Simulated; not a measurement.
Structure data:

```
Ga N H Cl
1.0
     6.39313    0.00000    0.00000
     0.00000    5.20857    0.00000
     0.00000    0.00000   27.53557
Ga N H Cl
12 12 9 1
Cartesian
  3.1966 0.0042 9.7017
  0.0000 0.0042 9.7017
  4.7948 2.6085 10.6244
  1.5983 2.6085 10.6244
  4.7948 0.0042 12.4700
  1.5983 0.0042 12.4700
  0.0017 2.6054 13.4075
  3.1957 2.6046 13.4087
  0.0022 5.1968 15.2322
  3.1898 5.1948 15.2382
  1.5990 2.6637 16.2586
  4.7973 2.6503 16.2124
  3.1966 3.2511 9.7017
  0.0000 3.2511 9.7017
  4.7948 0.6468 10.6244
  1.5983 0.6468 10.6244
  4.7948 3.2511 12.4700
  1.5983 3.2511 12.4700
  0.0001 0.6449 13.4064
  3.1952 0.6435 13.4101
  0.0046 3.2487 15.2455
  3.1968 3.2463 15.2490
  1.5945 0.6819 16.1307
  4.7917 0.6716 16.1189
  3.1967 0.5047 8.2034
  6.3928 0.5048 8.2034
  3.1966 2.9025 8.7387
  0.0003 2.9022 8.7388
  1.6063 3.1661 17.7410
  4.8300 3.0970 17.7386
  1.5705 0.3286 17.0946
  4.8184 0.3358 17.0906
  5.4991 1.9822 18.7367
  5.9478 0.8913 19.3322
```

**Give a crystallographic description of this input.**

The structure is one of Ga$_{12}$H$_{9}$N$_{12}$Cl. One cell contains 12 Ga, 9 H, 12 N, 1 Cl, 34 atoms in all. The neighbours of Cl is one H at 1.32 Å.

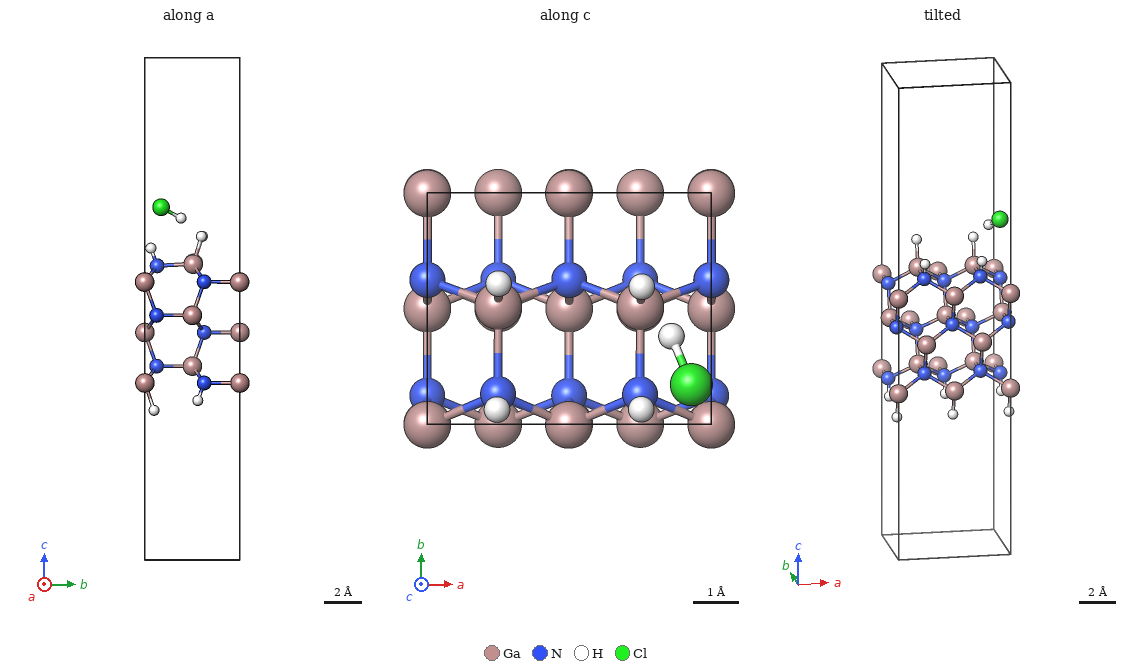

Drawn in the ball-and-stick manner and seen along the a axis, along the c axis and slightly off an axis. The parallelepiped is the simulation cell. Colours: gallium pink, hydrogen white, nitrogen blue, chlorine green.

The structure comes from a structure as deposited in the Crystallography Open Database, from which, or from its relaxed cell, a slab was cut and an adsorbate added. The atoms were relaxed in a fixed cell with DFT PBE+D3(BJ), scalar-relativistic, plane waves, PAW, but for twelve held in place.

Some atoms were held in place while the others relaxed, and force components of up to 0.9 eV/Å remain on the held ones.

Time and hardware: the PBE+D3(BJ) relaxation behind this (34 atoms in its input) took 29 min on 4 threads of Intel Xeon at 2.5 GHz (Skylake/Cascade Lake), with a peak memory of 2.9 GiB. Command: `dft run input.yaml --threads 4 --pin off --max-ram 10240MiB --backend cpu --events-out ev --progress --plain --runs-dir out`. The host was shared, so the time is rough. The program was a development build.
